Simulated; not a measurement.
Input

```
crystal:
  lattice:
    - [4.9188979732, 0.0, 0.0]
    - [-1.2297244933, 2.1299453017, 0.0]
    - [0.0, 0.0, 25.4043950656]
  atoms:
    - { symbol: Ni, position: [0.3333333333, 0.3333333333, 0.3345877742], spin: 0.77 }
    - { symbol: Ni, position: [0.8333333333, 0.3333333333, 0.3345877742], spin: 0.77 }
    - { symbol: Ni, position: [0.6666666667, 0.6666666667, 0.4136343992], spin: 0.77 }
    - { symbol: Ni, position: [0.1666666667, 0.6666666667, 0.4136343992], spin: 0.77 }
    - { symbol: Ni, position: [0.0, 0.0, 0.4926810241], spin: 0.77 }
    - { symbol: Ni, position: [0.5, 0.0, 0.4926810241], spin: 0.77 }
    - { symbol: Ni, position: [0.3333333333, 0.3333333333, 0.571727649], spin: 0.77 }
    - { symbol: Ni, position: [0.8333333333, 0.3333333333, 0.571727649], spin: 0.77 }
    - { symbol: O, position: [0.1666666666, 0.6666666666, 0.6354961425] }
    - { symbol: H, position: [-0.0306728664, 0.5794958722, 0.6504541841] }
    - { symbol: H, position: [0.2057842009, 0.3531154039, 0.6504541841] }
basis:
  ecutwfc: 420
kpoints:
  mp_grid: { grid: [7, 13, 1] }
hamiltonian:
  xc: pbe
  dispersion: d3bj
scf:
  occupations: { method: gaussian, width: 0.1 }
output:
  forces: true
  eigenvalues: true
  populations: true
  write_density: true
  write_potential: true
  elf: true
  volumetric_format: npy
magnetization:
  spin_polarized: true
relax:
  adjacent_minimum: "off"
  f_tol: 0.03
  max_steps: 70
  constraints: [{ sites: [0, 1, 2, 3] }]
efield:
  axis: 3
  dipole_correction: true
```

Run with:

```sh
dft run input.yaml --threads 8 --pin off --max-ram 22528MiB --backend cpu --events-out ev --progress --plain --runs-dir out
```

The fields are those of the run's last geometry, not of the input's.

The SCF solution may not be the lowest one; spin-polarised.

All numbers below come from DFT PBE+D3(BJ), scalar-relativistic, plane waves, PAW.

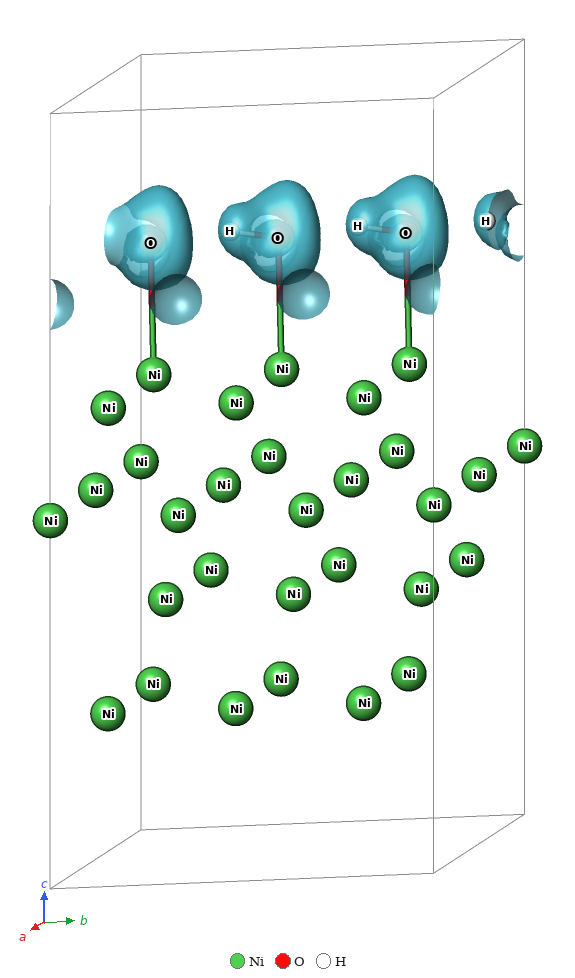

Ni8H2O (slab). Isosurface of the ELF at 0.7 (cyan), seen slightly off an axis. Only the valence region is drawn (cores and ρ < 0.01 e/Å³ removed). Sticks mark near contacts.

Identify the bonds, lone pairs and shells in this picture.

Answer. The ELF exceeds this value in one joined region spread over several atoms (H, O), in which their bonds and any lone pairs are merged, counted in one cell of 11 atoms. Counts are for one cell; the picture repeats the cell along the surface.

Values along some short contacts:
O–H (0.99 Å): the ELF climbs to about 1 towards the hydrogen, as it does in any bond to H (a covalent bond by its length). Ni–O (2.51 Å): the ELF is about 0.10 at the midpoint; no shared electron pair shows on this line.

The PBE+D3(BJ) relaxation behind this (11 atoms in its input) took 26 min on 8 threads of Arm Neoverse N1, with a peak memory of 2.5 GiB. The host was shared with other jobs. The program was a development build.
